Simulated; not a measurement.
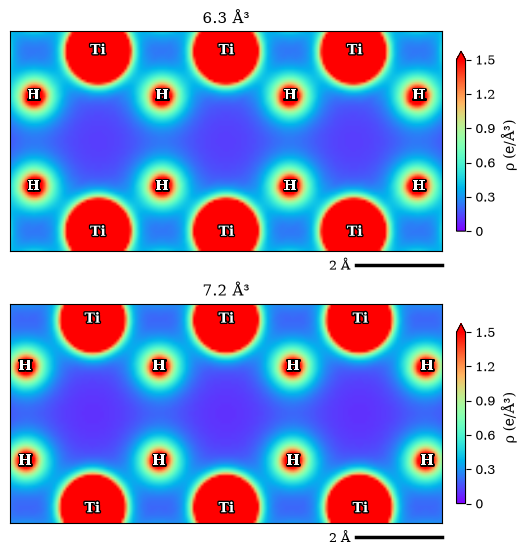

TiH₂. The valence pseudo-density of cells scaled evenly to different volumes (given per atom above each panel), on the (11̄0) plane of each (indices in the axes of the cell below), at one length scale and on one colour scale.

Computed without spin polarisation.

Computed with DFT PBE, scalar-relativistic, plane waves, PAW.

Core electrons are frozen (PAW), and the valence fields are smoothed inside the atomic spheres.

The largest cell:

```
Ti H
1.0
     0.00000    2.21137    2.21137
     2.21137    0.00000    2.21137
     2.21137    2.21137    0.00000
Ti H
1 2
Cartesian
  0.0000 0.0000 0.0000
  1.1057 1.1057 1.1057
  3.3171 3.3171 3.3171
```

| volume (Å³/atom) | Ti–H contact in the plane (Å) | ρ at its midpoint (e/Å³) | pressure (GPa) | 
| --- | --- | --- | --- |
| 6.34 | 1.835 | 0.582 | 23.1 | 
| 6.78 | 1.876 | ? | ? | 
| 7.21 | 1.915 | 0.462 | 0.0 | 

### Estimate the missing row, and compare with the calculation.

Over the known rows ln ρ falls by 2.89 per Å of Ti–H distance (the line through the two), which gives 0.517 e/Å³ at 1.876 Å; the calculation gives 0.514 e/Å³. For the pressure, a straight line in volume between the neighbouring rows gives 11.4 GPa; the calculation gives 9.8, lower because pressure rises ever faster on compression.

Wall time of the runs with 3 atoms in the input: PBE single point (2 runs), 2.8 to 2.9 s each; PBE cell relaxation, 11 s. They ran on one thread of Arm Neoverse V1. Launch command: `dft run input.yaml --threads 1 --pin off --max-ram 2560MiB --backend cpu --events-out ev --progress --plain --runs-dir out`. This isn't a like-for-like benchmark. The hosts were shared, so the times are rough. The program was a development build.
